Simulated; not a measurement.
# Run report: Si, geometry relaxation (part 2 of 2)

The same run, continued: Si (P-1, 2 atoms in the cell); DFT, LDA, plane waves, PAW, no spin polarisation; cutoff 420 eV, 7×7×7 k-mesh, cold smearing of 0.05 eV. The structure derives from an entry of the Crystallography Open Database.

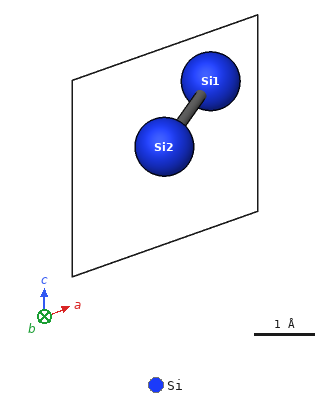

*The geometry at step 3 of the log (ball-and-stick view of the cell of the calculation, along the b axis; atoms are numbered from 1 in the order of the input).*

Output, continued:
```
--- PAW observables at the nuclei: V_zz in 10²¹ V/m², potentials from the cell's mean, atoms counted from 1 ---
  atom   1  Si V_zz =    +0.003171   η = 0.8550   by run symmetry: allowed
            electrostatic potential = -1358.774110 V   contact ρ = 12691.990451 e/Å³
  atom   2  Si V_zz =    +0.003171   η = 0.8550   by run symmetry: allowed
            electrostatic potential = -1358.774110 V   contact ρ = 12691.990451 e/Å³
--- Band table (eV; the first three rows and the last of 172) ---
  k-point 0: bands = ["-5.9038", "6.0740", "6.0755", "6.0773", "8.5998", "8.6009", "8.6017", "9.2784"]
  k-point 1: bands = ["-5.6371", "4.1239", "5.7165", "5.7183", "8.4299", "9.1218", "9.1230", "10.9697"]
  k-point 2: bands = ["-4.8681", "1.4963", "5.2013", "5.2029", "7.8734", "9.5687", "9.5704", "13.3755"]
  k-point 171: bands = ["-3.3596", "-0.7671", "3.3945", "4.5679", "8.2304", "9.7291", "10.1657", "14.1213"]
--- Relaxed structure (4 steps of the walk, 4 accepted, 0 SCFs on fresh bases) ---
  F+E_penalty+E_count = -1217.28406435 eV   max|allowed force component| = 4.110e-3 eV/Å
  beside F it holds: electron-count term
  atoms:
    - { symbol: Si, position: [0.7467717971852328, 0.7454138454745638, 0.7465289449811241] }
    - { symbol: Si, position: [0.4967300728147669, 0.49550066452543606, 0.49645616501887563] }
```

File rho_z.tsv:
```
# z_ang	rho[e/angstrom^3]
# format = dft-planar-average/11
# lattice	0.000000000	2.713560000	2.713560000
# lattice	2.713560000	0.000000000	2.713560000
# lattice	2.713560000	2.713560000	0.000000000
# sites	2
# site	14	4.048476278	4.052161162	4.049135272
# site	14	2.691734374	2.695070448	2.692477640
0.000000	1.407895e-1
0.142132	1.318386e-1
0.284263	1.255924e-1
0.426395	1.227453e-1
0.568526	1.235529e-1
0.710658	1.279479e-1
0.852790	1.354967e-1
0.994921	1.453093e-1
1.137053	1.563801e-1
1.279184	1.684567e-1
1.421316	1.825580e-1
1.563448	2.003086e-1
1.705579	2.225029e-1
1.847711	2.479996e-1
1.989842	2.736361e-1
2.131974	2.951813e-1
2.274106	3.087430e-1
2.416237	3.118575e-1
2.558369	3.039663e-1
2.700501	2.864913e-1
2.842632	2.626171e-1
2.984764	2.365527e-1
3.126895	2.122252e-1
3.269027	1.919724e-1
3.411159	1.760064e-1
3.553290	1.629886e-1
3.695422	1.514050e-1
```

File v_z.tsv:
```
# z_ang	v_es[eV]	v_tot[eV]
# format = dft-planar-average/11
# xc	lda
# density_cutoff_ev	1680
# datasets	Si=:simpson_from_first_knot:soft:shift=-1875348
# lattice	0.000000000	2.713560000	2.713560000
# lattice	2.713560000	0.000000000	2.713560000
# lattice	2.713560000	2.713560000	0.000000000
# sites	2
# site	14	4.048476278	4.052161162	4.049135272
# site	14	2.691734374	2.695070448	2.692477640
0.000000	6.551566e0	-1.599278e0
0.142132	7.438021e0	-4.871544e-1
0.284263	7.961598e0	1.874714e-1
0.426395	8.193665e0	4.876097e-1
0.568526	8.127825e0	4.024949e-1
0.710658	7.768432e0	-6.231411e-2
0.852790	7.101811e0	-9.137581e-1
0.994921	6.015283e0	-2.257391e0
1.137053	4.492596e0	-4.115555e0
1.279184	2.732348e0	-6.303352e0
1.421316	9.632484e-1	-8.576763e0
1.563448	-6.514674e-1	-1.071644e1
1.705579	-2.010013e0	-1.255848e1
1.847711	-3.113013e0	-1.406325e1
1.989842	-4.085108e0	-1.534030e1
2.131974	-4.923176e0	-1.639020e1
2.274106	-5.469450e0	-1.705938e1
2.416237	-5.596497e0	-1.721421e1
2.558369	-5.275651e0	-1.682276e1
2.700501	-4.580468e0	-1.596537e1
2.842632	-3.668771e0	-1.480192e1
2.984764	-2.652233e0	-1.343752e1
3.126895	-1.448671e0	-1.179298e1
3.269027	3.153686e-2	-9.804555e0
3.411159	1.729334e0	-7.582578e0
3.553290	3.519389e0	-5.316988e0
3.695422	5.205475e0	-3.244542e0
```

Trajectory as extended XYZ (Å, eV, eV/Å), 4 frames, from step=1 to step=4:
```
2
Lattice="0.0000 2.7136 2.7136 2.7136 0.0000 2.7136 2.7136 2.7136 0.0000" Properties=species:S:1:pos:R:3:forces:R:3 step=1 energy=-1217.23045
Si    4.0432    4.0129    4.0724   -0.0004   0.9855  -0.5714
Si    2.6970    2.7343    2.6692    0.0004  -0.9855   0.5714
2
Lattice="0.0000 2.7136 2.7136 2.7136 0.0000 2.7136 2.7136 2.7136 0.0000" Properties=species:S:1:pos:R:3:forces:R:3 step=2 energy=-1217.28050
Si    4.0486    4.0419    4.0549   -0.0118   0.2677  -0.1513
Si    2.6916    2.7053    2.6867    0.0118  -0.2677   0.1513
2
Lattice="0.0000 2.7136 2.7136 2.7136 0.0000 2.7136 2.7136 2.7136 0.0000" Properties=species:S:1:pos:R:3:forces:R:3 step=3 energy=-1217.28406
Si    4.0485    4.0522    4.0491    0.0005  -0.0041   0.0016
Si    2.6917    2.6951    2.6925   -0.0005   0.0041  -0.0016
2
Lattice="0.0000 2.7136 2.7136 2.7136 0.0000 2.7136 2.7136 2.7136 0.0000" Properties=species:S:1:pos:R:3:forces:R:3 step=4 energy=-1217.28406
Si    4.0485    4.0522    4.0491    0.0005  -0.0041   0.0016
Si    2.6917    2.6951    2.6925   -0.0005   0.0041  -0.0016
```

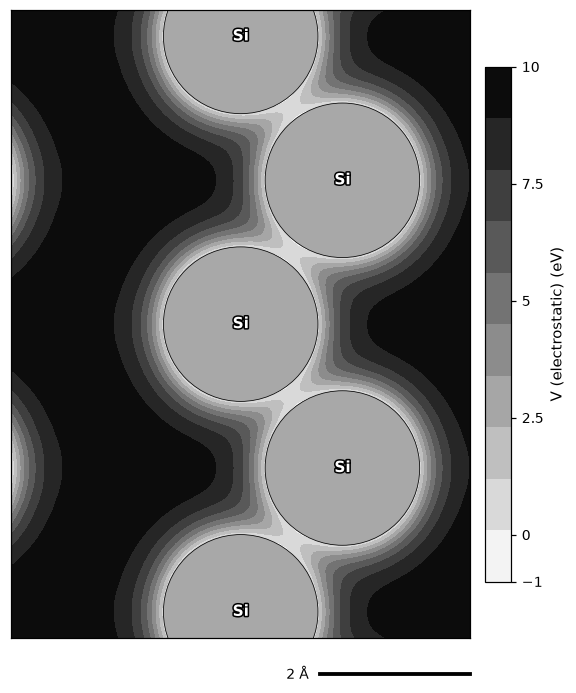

*Electrostatic potential energy of an electron on the (011) plane of the conventional cell. Grey discs, where drawn, cover atomic cores.*

Atoms in the plane: Si. Outside the cores the potential energy rises away from the atoms and is highest about 2.3 Å from the nearest atoms; outside the discs it spans about 10 eV, and its zero is arbitrary. The plotted fields are those of the smooth pseudo-waves, so they aren't physical inside the PAW spheres.

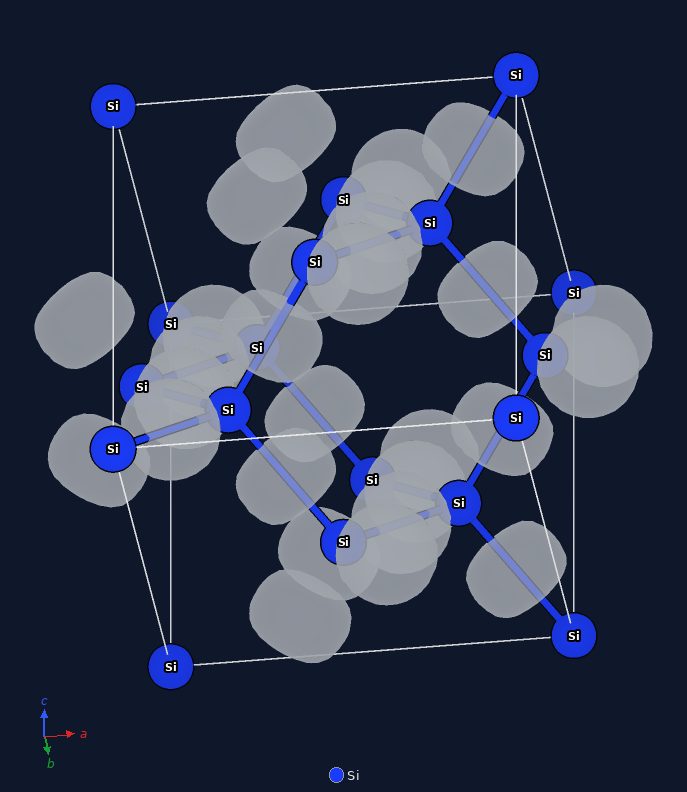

*Isosurface of the ELF at 0.8 (grey), seen at an oblique angle. Core shells and regions of very low density are left out. Sticks mark near contacts. The outline is the cell set on symmetry axes.*

The ELF exceeds this value in 16 regions between bonded Si–Si atoms (shared pairs), counted in one cell of 8 atoms.  Values along some short contacts: Si–Si (2.35 Å): the ELF peaks at about 0.95 between the atoms (a shared electron pair).

This output came from the following input.

The input:
```yaml
crystal:
  lattice:
    - [0.0, 2.71356, 2.71356]
    - [2.71356, 0.0, 2.71356]
    - [2.71356, 2.71356, 0.0]
  atoms:
    - { symbol: Si, position: [0.74479063, 0.75596142, 0.73405312] }
    - { symbol: Si, position: [0.49871124, 0.48495309, 0.50893199] }
kpoints:
  mp_grid: { grid: [7, 7, 7] }
scf:
  occupations: { method: cold, width: 0.05 }
hamiltonian:
  xc: lda
  pseudopotentials: { kind: paw }
output:
  forces: true
  stress: true
  efg: { contact_densities: true }
  write_density: true
  write_potential: true
  elf: true
  volumetric_format: npy
relax:
  f_tol: 0.01
  max_steps: 80
```

Launch command:
```bash
dft run input.yaml --threads 1 --pin off --max-ram 2048MiB --backend cpu --events-out ev --progress --plain --runs-dir out
```

Results in brief:

```json
{"quantity": "outcome", "value": "converged"}
{"quantity": "space group (tolerance 0.01 Å)", "value": "P-1 (2) → Fd-3m (227)"}
{"quantity": "electrons treated", "value": "8"}
{"quantity": "free energy", "value": "−1217.2841 eV"}
{"quantity": "Fermi energy", "value": "6.341 eV"}
{"quantity": "gap on the k-point mesh", "value": "0.46 eV"}
{"quantity": "pressure", "value": "−1.28 GPa"}
{"quantity": "final volume", "value": "39.96 Å³"}
{"quantity": "largest force (length of the vector) at the end", "value": "0.004 eV/Å"}
{"quantity": "final cell", "value": "a = 3.838 Å, b = 3.838 Å, c = 3.838 Å, α = 60.00°, β = 60.00°, γ = 60.00°"}
{"quantity": "hardware", "value": "1 thread of an Arm (aarch64) CPU, shared host"}
{"quantity": "wall time", "value": "12 s"}
{"quantity": "peak memory", "value": "0.35 GiB"}
```

Notes:

Settings noted for this run: scf.occupations.method = "cold", scf.occupations.width = 0.05. Warnings of the run: the SCF threshold is looser than advised for the printed stress.
